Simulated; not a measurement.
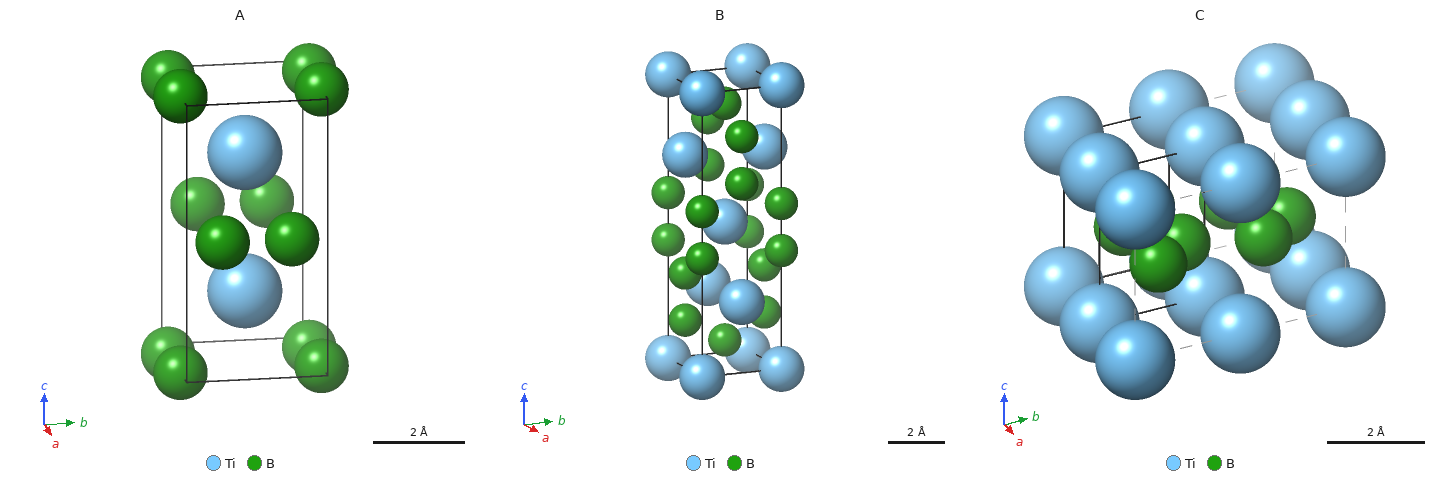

Three structures of TiB₂, each relaxed to rest (conventional cells in solid outline, small ones repeated, each panel with its own scale). Method: DFT PBE, scalar-relativistic, plane waves, PAW, without spin polarisation.

What are the structures shown?

A: 6 atoms a cell on a primitive tetragonal lattice, P4_2/mmc; B: 12 atoms a cell on a body-centred tetragonal lattice, I4_1/amd; C: AlB₂ type, P6/mmm.

Which of these is lowest in energy, and how far above it do the others lie?

C, then B (+21 meV/atom) and A (+957 meV/atom), energies at zero smearing.

Collect the results in a table.

| panel | structure | E − E(lowest) (meV/atom) | volume (Å³/atom) | gap (eV) |
| --- | --- | --- | --- | --- |
| C | P6/mmm | 0 | 8.6 | metal |
| B | I4_1/amd | 21 | 8.5 | metal |
| A | P4_2/mmc | 957 | 10.6 | metal |

Some of these may be structure types tried for this composition rather than known phases, and the most stable form need not be among them. Gaps are taken on the k-mesh, the band path or extra points of each run.

Run times: 3 timed runs behind this (PBE cell relaxation; inputs of 3 to 6 atoms) took 41 to 73 s of wall time each, on one thread of various Arm Neoverse and Intel Xeon processors. The hosts were shared with other jobs. The program was a development build.
